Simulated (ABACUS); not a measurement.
# SnS₂: 7 runs along one coordinate

System: SnS₂ (P-3m1, 3 atoms in the cell).
Method: Kohn-Sham DFT of a periodic cell, PBE, PseudoDojo NC SR 0.4.1 PBE standard, no spin polarisation (ABACUS 3.10.1).

The 7 runs differ only in the geometry, by an even scaling of the cell at fixed fractional positions. The structure derives from an entry of the Crystallography Open Database.

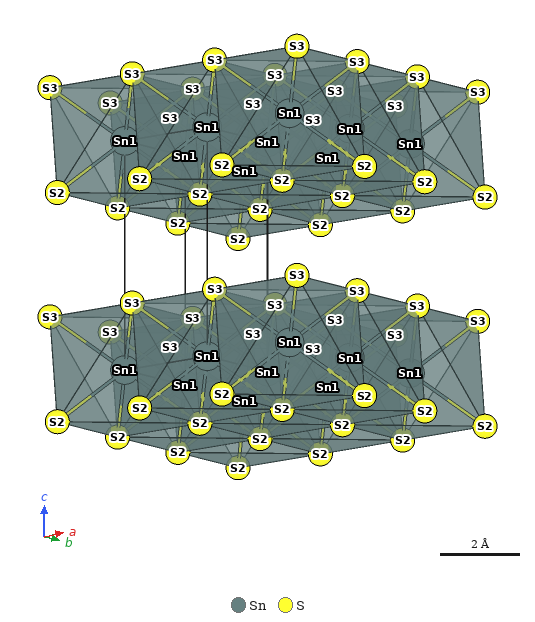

Figure 1. The structure of run 4 (polyhedral view of the cell of the calculation, repeated 2 × 2 × 1, seen at an oblique angle; polyhedra are completed across the faces of the cell; atoms are numbered from 1 in the order of the input).

**The input of run 4**
```
INPUT_PARAMETERS
suffix              SnS2
calculation         scf
basis_type          lcao
pseudo_dir          ./
orbital_dir         ./
symmetry            1
dft_functional      pbe
ecutwfc             100
pseudo_rcut         10
nspin               1
nbands              17
ks_solver           genelpa
smearing_method     fd
smearing_sigma      0.00367493
scf_thr             1e-07
scf_nmax            100
mixing_type         broyden
mixing_beta         0.7
cal_force           1
cal_stress          1
out_mul             1
out_chg             1
out_pot             2
out_elf             1
```

**File STRU of run 4**
```
ATOMIC_SPECIES
Sn 118.7100 Sn.upf
S 32.0600 S.upf

NUMERICAL_ORBITAL
Sn_confined-atom_8au_2s2p2d.orb
S_confined-atom_7au_2s2p1d.orb

LATTICE_CONSTANT
1.8897261246

LATTICE_VECTORS
3.6390000000 0.0000000000 0.0000000000
-1.8195000000 3.1514664444 0.0000000000
0.0000000000 0.0000000000 5.8680000000

ATOMIC_POSITIONS
Direct

Sn
0.0
1
0.0000000000 0.0000000000 0.0000000000 1 1 1

S
0.0
2
0.6666666667 0.3333333333 0.7500000000 1 1 1
0.3333333333 0.6666666667 0.2500000000 1 1 1
```

**File KPT of run 4**
```
K_POINTS
0
Gamma
8 8 5 0 0 0
```

Command:
```bash
OMP_NUM_THREADS=1 mpirun -np 4 abacus > log
```

Run 3 differs from it as follows:
```diff
-out_chg             1
-out_pot             2
-out_elf             1
-3.6390000000 0.0000000000 0.0000000000
--1.8195000000 3.1514664444 0.0000000000
-0.0000000000 0.0000000000 5.8680000000
+3.6145764453 0.0000000000 0.0000000000
+-1.8072882227 3.1303150256 0.0000000000
+0.0000000000 0.0000000000 5.8286162630
```

**Results, with one run withheld**

```csv
run,volume per atom (Å³),"free energy per atom, from the lowest run given (meV)",pressure (GPa),gap on the mesh (eV)
1,21.086,114.00,13.37,1.50
2,21.535,80.20,10.82,1.46
3,21.983,?,?,?
4,22.432,32.23,6.47,1.38
5,22.880,16.72,4.62,1.35
6,23.329,6.15,2.96,1.31
7,23.778,0.00,1.47,1.27
```

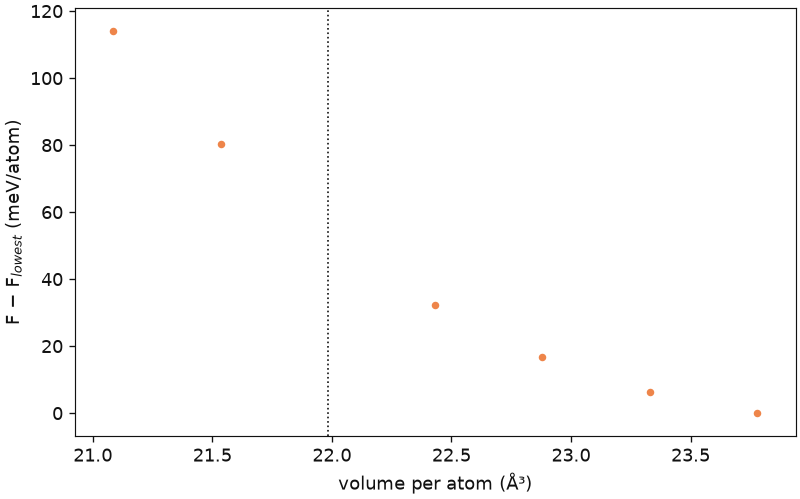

Figure 2. Free energy per atom of the runs given; the dotted line marks run 3.

Fit the runs given and predict run 3.

A cubic polynomial in V^(−2/3) (the Birch–Murnaghan form), fitted to the 6 runs given, misses them by at most 0.01 meV per atom. With x = V^(−2/3) − 0.12557 Å⁻², it reads F = 30.564 + 10555 x + 8.6282e+05 x² + 1.755e+06 x³ (meV per atom). At run 3 it gives 53.21 meV per atom, and the run itself gives 53.16. The slope of the fit gives a pressure −dF/dV of 8.54 GPa there, and the run prints 8.53 GPa. The fit has no minimum inside this range. The gap on the mesh goes, without turning, from 1.50 eV in run 1 to 1.27 eV in run 7; run 3 has 1.42 eV. These are gaps of this functional on this mesh, which can miss the band edges; they aren't the measured gap.

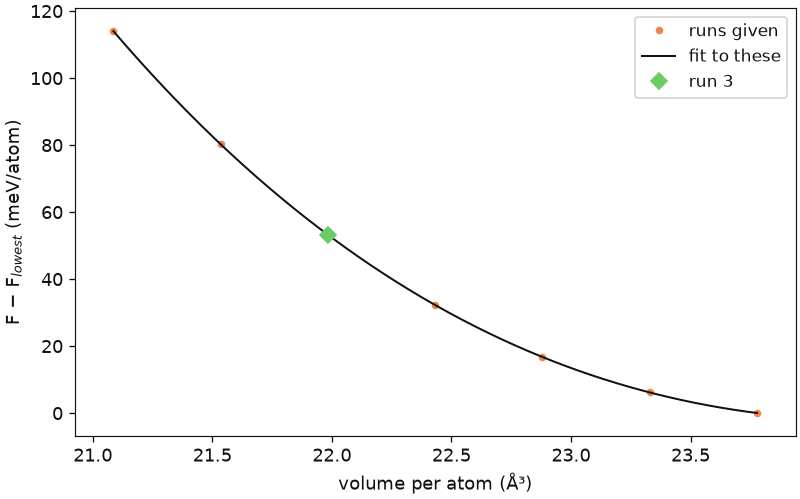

Figure 3. The fit and the withheld run.

**Some lines of the output (run 3)**
```
[...]
 E_Fermi        0.5489684202         7.4690985366
 E_Fermi        0.5856015121         7.9675173221
 E_Fermi        0.5779953238         7.8640298213
 E_Fermi        0.5799820508         7.8910606289
 E_Fermi        0.5799078265         7.8900507551
 E_Fermi        0.5800160441         7.8915231309
 E_Fermi        0.5800232831         7.8916216223
 E_Fermi        0.5800254173         7.8916506603
 E_KS(sigma->0) -201.7993763808      -2745.6213716258
 E_Fermi        0.5800256579         7.8916539340
 final etot is -2745.6213717 eV
 EFERMI = 7.891653934 eV
 TOTAL-PRESSURE: 85.279483 KBAR
 !FINAL_ETOT_IS -2745.6213716525376185 eV
```

Notes: Points of doubt noted for this run: home made orbitals.

Wall times with 3 atoms in the input: PBE equation of state (6 runs), 5.3 to 5.9 s each; PBE single point, 6.2 s. They ran on 4 MPI ranks of AMD EPYC 7B13 (Zen 3). Each time covers all that its run computed. The hosts were shared with other jobs.
